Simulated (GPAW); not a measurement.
# YN (Fm-3m) in GPAW: notebook

One crystal, YN, is run at these levels: LDA, AM05; tasks: G0W0 quasiparticle levels.

All numbers are computed with GPAW 26.7.0; they aren't measurements. Logs are shortened: lines on timing, memory, paths and dates and some standing lists are left out, and cuts for length are marked. The log counts tension as positive stress, the text compression.

## Step 1: The structure

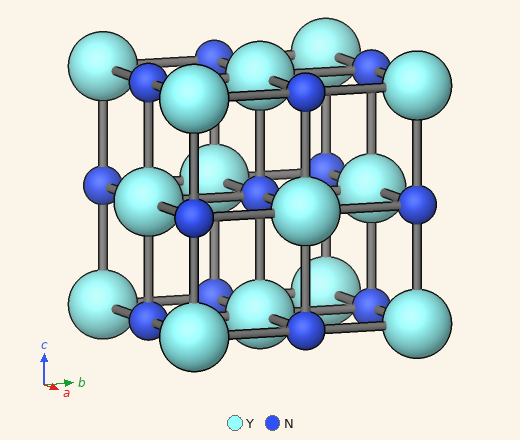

The structure, seen slightly off an axis (yttrium teal, nitrogen blue).

## Step 2: G0W0 quasiparticle levels, LDA

Contents of run.py:

```python
import json
import numpy as np
from ase import Atoms
from ase.dft.bandgap import bandgap
from ase.io import write
from gpaw import GPAW, PW
from gpaw.response.g0w0 import G0W0

atoms = Atoms(['Y', 'N'],
              cell=[[0.0, 2.4385, 2.4385],
                    [2.4385, 0.0, 2.4385],
                    [2.4385, 2.4385, 0.0]],
              scaled_positions=[[0.0, 0.0, 0.0],
                                [0.5, 0.5, 0.5]],
              pbc=True)

calc = GPAW(mode=PW(600),
            xc='LDA',
            kpts={'size': (4, 4, 4), 'gamma': True},
            occupations={'name': 'fermi-dirac', 'width': 0.001},
            nbands=18,
            convergence={'density': 1e-06},
            maxiter=150,
            txt='gpaw.txt')
atoms.calc = calc
energy = atoms.get_potential_energy()
calc.write('gs.gpw')
write('result.traj', atoms)
print(f'Energy: {energy:.6f} eV')
print('Fermi level:', round(calc.get_fermi_level(), 4), 'eV')
print(f'Gap: {bandgap(calc)[0]:.4f} eV, direct: {bandgap(calc, direct=True)[0]:.4f} eV')

calc.diagonalize_full_hamiltonian(nbands=69)
calc.write('full.gpw', mode='all')

ibz = calc.get_ibz_k_points()
gap, vbm, cbm = bandgap(calc, output=None)
gap, direct, _ = bandgap(calc, direct=True, output=None)
gamma = int(np.abs(ibz).sum(1).argmin())
kpts = sorted({gamma, vbm[1], cbm[1], direct[1]})
gw = G0W0(calc='full.gpw',
          filename='gw',
          ecut=100,
          ecut_extrapolation=True,
          relbands=(-2, 2),
          kpts=kpts,
          integrate_gamma='WS',
          ppa=True)
gw.calculate()
results = {mode: {key: np.asarray(r[key]).tolist() for key in ['f', 'eps', 'vxc', 'exx', 'sigma', 'Z', 'qp', 'sigma_eskn']}
           for mode, r in gw.all_results.items()}
json.dump({'kpts': ibz[kpts].tolist(), 'results': results}, open('gw.json', 'w'))
for mode, r in results.items():
    f, qp = np.array(r['f']), np.array(r['qp'])
    print(mode, 'quasiparticle energies (eV):')
    print(qp.round(3))
    print(mode, 'gap:', round(qp[f < 0.5].min() - qp[f > 0.5].max(), 4), 'eV')
```

Potentials or basis: the program's PAW data sets (release 1.2.1) made for this functional, pw.

Started as:

```bash
> OMP_NUM_THREADS=1 python run.py
```

gpaw.txt:

```text
__  _  _
 | _ |_)|_||  |
 |__||  | ||/\| - 26.7.0

Input parameters:
  mode=PW(ecut=600.0),
  convergence={'density': 1e-06},
  kpts=MonkhorstPack(size=(4, 4, 4), gamma=True),
  maxiter=150,
  nbands=18,
  occupations=Occupations(name='fermi-dirac', width=0.001),
  xc=XC(name='LDA')

Diagonalizing LCAO Hamiltonian
Converting LCAO to pw mode

               N

       Y

Atoms  # Å, Bohr magnetons
|   | symbol |        x |        y |        z |    initial magnetic moments |
|---|--------|----------|----------|----------|-----------------------------|
| 0 |      Y | 0.000000 | 0.000000 | 0.000000 | ( 0.0000,  0.0000,  0.0000) |
| 1 |      N | 2.438500 | 2.438500 | 2.438500 | ( 0.0000,  0.0000,  0.0000) |

Unit cell  # Å
| periodic |        x |        y |        z |  lengths |    angles |
|----------|----------|----------|----------|----------|-----------|
|      yes | 0.000000 | 2.438500 | 2.438500 | 3.448560 | 60.000000 |
|      yes | 2.438500 | 0.000000 | 2.438500 | 3.448560 | 60.000000 |
|      yes | 2.438500 | 2.438500 | 0.000000 | 3.448560 | 60.000000 |

Number of symmetries: 48
Symmetry operations  # r_c * U_cc + t_c -> r_c
|    | kind |            matrix            |
|----|------|------------------------------|
|  0 |  σ   |  1, 0, 0,  1, 0,-1,  1,-1, 0 |
|  1 |  C2  |  1, 0, 0,  1,-1, 0,  1, 0,-1 |
|  2 |  E   |  1, 0, 0,  0, 1, 0,  0, 0, 1 |
|  3 |  σ   |  1, 0, 0,  0, 0, 1,  0, 1, 0 |
|  4 |  C4  |  1, 0,-1,  1, 0, 0,  1,-1, 0 |
|  5 |  S6  |  1, 0,-1,  1,-1, 0,  1, 0, 0 |
|  6 |  σ   |  1, 0,-1,  0, 1,-1,  0, 0,-1 |
|  7 |  C3  |  1, 0,-1,  0, 0,-1,  0, 1,-1 |
|  8 |  S6  |  1,-1, 0,  1, 0, 0,  1, 0,-1 |
|  9 |  C4  |  1,-1, 0,  1, 0,-1,  1, 0, 0 |
| 10 |  C3  |  1,-1, 0,  0,-1, 1,  0,-1, 0 |
| 11 |  σ   |  1,-1, 0,  0,-1, 0,  0,-1, 1 |
| 12 |  σ   |  0, 1, 0,  1, 0, 0,  0, 0, 1 |
| 13 |  C4  |  0, 1, 0,  0, 1,-1, -1, 1, 0 |
| 14 |  C3  |  0, 1, 0,  0, 0, 1,  1, 0, 0 |
| 15 |  S6  |  0, 1, 0, -1, 1, 0,  0, 1,-1 |
| 16 |  C2  |  0, 1,-1,  1, 0,-1,  0, 0,-1 |
| 17 |  σ   |  0, 1,-1,  0, 1, 0, -1, 1, 0 |
| 18 |  S4  |  0, 1,-1,  0, 0,-1,  1, 0,-1 |
| 19 |  C4  |  0, 1,-1, -1, 1, 0,  0, 1, 0 |
| 20 |  C3  |  0, 0, 1,  1, 0, 0,  0, 1, 0 |
| 21 |  σ   |  0, 0, 1,  0, 1, 0,  1, 0, 0 |
| 22 |  S6  |  0, 0, 1,  0,-1, 1, -1, 0, 1 |
| 23 |  C4  |  0, 0, 1, -1, 0, 1,  0,-1, 1 |
| 24 |  S4  |  0, 0,-1,  1, 0,-1,  0, 1,-1 |
| 25 |  C3  |  0, 0,-1,  0, 1,-1,  1, 0,-1 |
| 26 |  C2  |  0, 0,-1,  0,-1, 0, -1, 0, 0 |
| 27 |  S6  |  0, 0,-1, -1, 0, 0,  0,-1, 0 |
| 28 |  S4  |  0,-1, 1,  1,-1, 0,  0,-1, 0 |
| 29 |  C4  |  0,-1, 1,  0, 0, 1, -1, 0, 1 |
| 30 |  C2  |  0,-1, 1,  0,-1, 0,  1,-1, 0 |
| 31 |  σ   |  0,-1, 1, -1, 0, 1,  0, 0, 1 |
| 32 |  C3  |  0,-1, 0,  1,-1, 0,  0,-1, 1 |
| 33 |  S6  |  0,-1, 0,  0, 0,-1, -1, 0, 0 |
| 34 |  S4  |  0,-1, 0,  0,-1, 1,  1,-1, 0 |
| 35 |  C2  |  0,-1, 0, -1, 0, 0,  0, 0,-1 |
| 36 |  C2  | -1, 1, 0,  0, 1, 0,  0, 1,-1 |
| 37 |  S6  | -1, 1, 0,  0, 1,-1,  0, 1, 0 |
| 38 |  S4  | -1, 1, 0, -1, 0, 1, -1, 0, 0 |
| 39 |  C3  | -1, 1, 0, -1, 0, 0, -1, 0, 1 |
| 40 |  S6  | -1, 0, 1,  0, 0, 1,  0,-1, 1 |
| 41 |  C2  | -1, 0, 1,  0,-1, 1,  0, 0, 1 |
| 42 |  C3  | -1, 0, 1, -1, 1, 0, -1, 0, 0 |
| 43 |  S4  | -1, 0, 1, -1, 0, 0, -1, 1, 0 |
| 44 |  C2  | -1, 0, 0,  0, 0,-1,  0,-1, 0 |
| 45 |  i   | -1, 0, 0,  0,-1, 0,  0, 0,-1 |
| 46 |  σ   | -1, 0, 0, -1, 1, 0, -1, 0, 1 |
| 47 |  C2  | -1, 0, 0, -1, 0, 1, -1, 1, 0 |

BZ-sampling:
  Number of BZ points: 64
  Number of IBZ points: 8

  Monkhorst-Pack size: [4, 4, 4]
  Monkhorst-Pack shift: [0.125, 0.125, 0.125]

K-points  # in reciprocal-cell coordinates
|   |                                coordinates |     weight |
|---|--------------------------------------------|------------|
| 0 | (  0.00000000,   0.00000000,   0.00000000) | 0.01562500 |
| 1 | (  0.25000000,   0.25000000,   0.00000000) | 0.09375000 |
| 2 | (  0.25000000,   0.25000000,   0.25000000) | 0.12500000 |
| 3 | (  0.50000000,   0.25000000,  -0.25000000) | 0.09375000 |
| 4 | (  0.50000000,   0.25000000,   0.25000000) | 0.18750000 |
| 5 | (  0.50000000,   0.50000000,   0.00000000) | 0.04687500 |
| 6 | (  0.50000000,   0.50000000,   0.25000000) | 0.37500000 |
| 7 | (  0.50000000,   0.50000000,   0.50000000) | 0.06250000 |

Plane wave coefficients: 982
Cutoff: 600.0 eV

Spin-components: 1 (collinear spins)
Bands:           18
Projectors:      11
Spin-degeneracy: 2
Datatype:        complex128

Parallelization:
  kpt:    1
  domain: 1
  band:   1

Density:
  Valence electrons: 16.0
  Components: 1
  Grid points: [20 20 20]
  Charge: 0.0  # |e|

Potential:
  Grid points: [20 20 20]

species:
  Y:
    name:    Yttrium
    Z:       39.0
    valence: 11
    core:    28
    charge:  0.0  # [|e|]
    compensation charges:
      type: gauss
      rc: 0.40  # [Å]
      lmax: 2
    cutoffs:
      filter: 2.39  # [Å]
      core: 1.70  # [Å]
    projectors
    | kind |    occ | energy [eV] | rcut [Å] |
    |------|--------|-------------|----------|
    |   4s |  2.000 |     -47.976 |    1.328 |
    |   5s |  2.000 |      -4.228 |    1.328 |
    |   4p |  6.000 |     -27.951 |    1.318 |
    |   5p |  0.000 |      -1.496 |    1.318 |
    |   4d |  1.000 |      -2.645 |    1.286 |
    |    d |        |      24.567 |    1.286 |

    Using partial waves for Y as LCAO basis

  N:
    name:    Nitrogen
    Z:       7.0
    valence: 5
    core:    2
    charge:  0.0  # [|e|]
    compensation charges:
      type: gauss
      rc: 0.18  # [Å]
      lmax: 2
    cutoffs:
      filter: 1.11  # [Å]
      core: 0.96  # [Å]
    projectors
    | kind |    occ | energy [eV] | rcut [Å] |
    |------|--------|-------------|----------|
    |   2s |  2.000 |     -18.420 |    0.603 |
    |   2p |  3.000 |      -7.237 |    0.529 |
    |    s |        |       8.791 |    0.603 |
    |    p |        |      19.974 |    0.529 |
    |    d |        |       0.000 |    0.577 |

    Using partial waves for N as LCAO basis

Reference energy: -93458.760867  # eV

eigensolver:
  PPCG
  Converge bands: occupied
  niter=2

density mixing:
  MSR1-Mixer
  Pratt-step length: 0.05
  Maximum mixing coefficient: 0.75
  Old densities: 10
  SVD Regularization: 0.005
  Good broyden scale: 1.0
  Trust region scale: 1.0
  Backstep threshold: 4.0
  History deletion threshold: 6.0
  Fourier metric: weight=20.0, sigma=0.015

occupation numbers:
  Fermi-Dirac:
    width: 0.0010  # eV

poisson solver:
  ecut: 4800.0  # eV

xc functional:
  name: None

convergence criteria:
- Maximum integral of absolute [dens]ity change: 1e-06 electrons / valence electron
- Maximum [total energy] change in last 3 cyles: 0.0005 eV / valence electron
- Maximum integral of absolute [eigenst]ate change: 4e-08 eV^2 / valence electron
maximum number of iterations: 150

SCF iterations
|iter     | |      energy | eigst |  dens |
|---------|-|-------------|-------|-------|
|iter:   1| |  -20.131502 | -0.29 |       |
|iter:   2| |  -19.455729 | -2.17 | -0.82 |
|iter:   3| |  -18.060218 | -1.29 | -0.88 |
|iter:   4| |  -18.049755 | -2.51 | -1.50 |
|iter:   5| |  -18.082324 | -2.65 | -1.61 |
|iter:   6| |  -18.035382 | -2.85 | -1.57 |
|iter:   7| |  -18.033355 | -4.12 | -2.27 |
|iter:   8| |  -18.033335c| -5.36 | -3.28 |
|iter:   9| |  -18.033337c| -6.98 | -3.82 |
|iter:  10| |  -18.033336c| -7.98c| -4.10 |
|iter:  11| |  -18.033336c| -8.54c| -5.04 |
|iter:  12| |  -18.033336c| -9.12c| -6.09c|

Converged in 12 steps
Energy contributions relative to reference atoms: (reference = -93458.760867)

Energy contributions:
  Kinetic:          11.504328
  Coulomb:         -11.638807
  Zero:             -0.289793
  External:          0.000000
  Xc:              -17.609062
  Entropy:          -0.000002
  Spinorbit:         0.000000
  ----------------------------
  Free energy:     -18.033337
  Extrapolated:    -18.033336

dipole moment: (-18.180329, -18.180329, -18.180329)  # |e|*Ang

Fermi level: 8.278
Eigenvalues  # (at kpt = [0.000, 0.000, 0.000])
| band index |      eig [eV] | occ [0-2] |
|------------|---------------|-----------|
|          0 |       -32.446 |     2.000 |
|          1 |       -12.145 |     2.000 |
|          2 |       -12.145 |     2.000 |
|          3 |       -12.145 |     2.000 |
|          4 |        -4.467 |     2.000 |
|          5 |         8.271 |     1.996 |
[... 8 lines left out ...]
|         14 |        19.009 |     0.000 |
|         15 |        31.708 |     0.000 |
|        ... |               |           |
|         17 |        31.708 |     0.000 |

Gap: 0.013 eV
Transition (v -> c):
  (s=0, k=0, n=7, [0.00, 0.00, 0.00]) -> (s=0, k=5, n=8, [0.50, 0.50, 0.00])
Direct/indirect transitions are different
Direct gap: 0.412 eV
Transition at: (s=0, k=5, n=7, [0.50, 0.50, 0.00])
# Writing to gs.gpw (mode='')

Matrix size: 982x982
# Writing to full.gpw (mode='all')
```

Wall time 55 s (1 thread of Arm Neoverse V1, shared host); peak memory 0.35 GiB.

Results:

| Quantity | Value |
| --- | --- |
| Free energy | -18.0333 eV |
| Band gap on the k mesh, mean-field level | 0.01 eV, indirect (least direct gap 0.41 eV) |
| Quasiparticle gap | 0.73 eV |
| Least direct quasiparticle gap | 1.18 eV |

Caveat: the k mesh is coarse (spacing up to 0.56 Å⁻¹), so the values aren't converged; the quasiparticle gap is taken among the few k points that were corrected; the long-wavelength limit can be off by several per cent where d states take part.

(Continued in part 2 of 2.)
